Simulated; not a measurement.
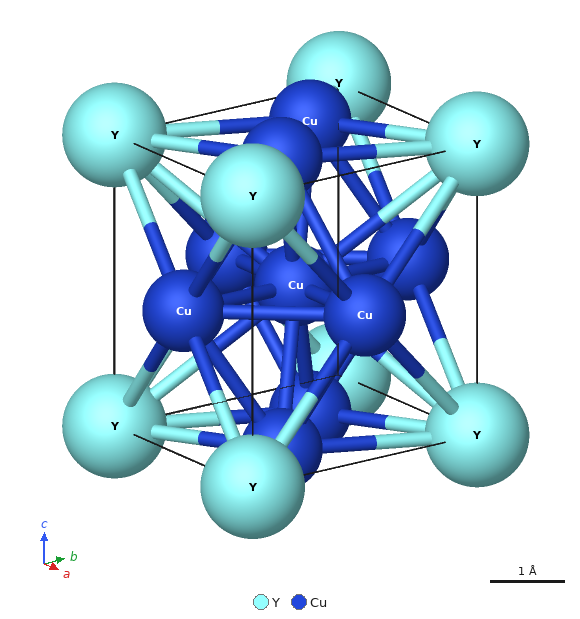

The crystal in a ball-and-stick representation, seen slightly off an axis. The conventional unit cell is drawn as a box. Cell: a = 4.99 Å, b = 4.99 Å, c = 4.04 Å, α = 90.00°, β = 90.00°, γ = 120.00°.

The model was built from a structure as deposited in the Crystallography Open Database. Earlier steps of the study, as a rule a relaxation of our own, may have changed the cell and positions, so they can lie some per cent off the listed ones. It was run through an electronic-structure code as a DFT input.

What is this?

Answer. The solid is YCu$_{5}$. The lattice is primitive hexagonal and the space group P6/mmm (No. 191). Among the common structure types it is CaCu₅ type. In the cell are 1 Y, 5 Cu, which makes 1 formula unit. Around each Y lie 18 Cu at about 2.9 to 3.2 Å. Some metal-metal contacts may not be counted. The bonds build a three-dimensional framework.

Level of theory: DFT r2SCAN, scalar-relativistic, plane waves, PAW. Settings were a cutoff energy of 500 eV, Brillouin-zone sampling on a 12×12×10 mesh, Gaussian smearing of 0.1 eV, no spin polarisation.

What is the electronic character?

Answer. No gap: in this calculation bands cross the Fermi level.

List the Bader charges.

Answer. Y +1.74 e; Cu -0.39 to -0.32 e.

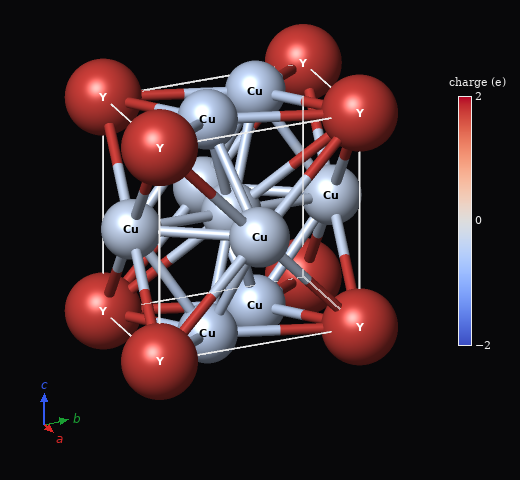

The atoms coloured by those charges. The run's cell of 6 atoms is drawn.

Do the forces and the stress vanish for this geometry?

Answer. Yes. All forces vanish to within 0.01 eV/Å. The pressure is 0.0 GPa, close to zero.

Run time: the r2SCAN single point behind this (6 atoms in its input) needed 5.2 min of wall time on one thread of Arm Neoverse V1, with a peak memory of 1.5 GiB. Launch command: `dft run input.yaml --threads 1 --pin off --max-ram 2560MiB --backend cpu --events-out ev --progress --plain --runs-dir out`. The host was shared with other jobs. The program was a development build.
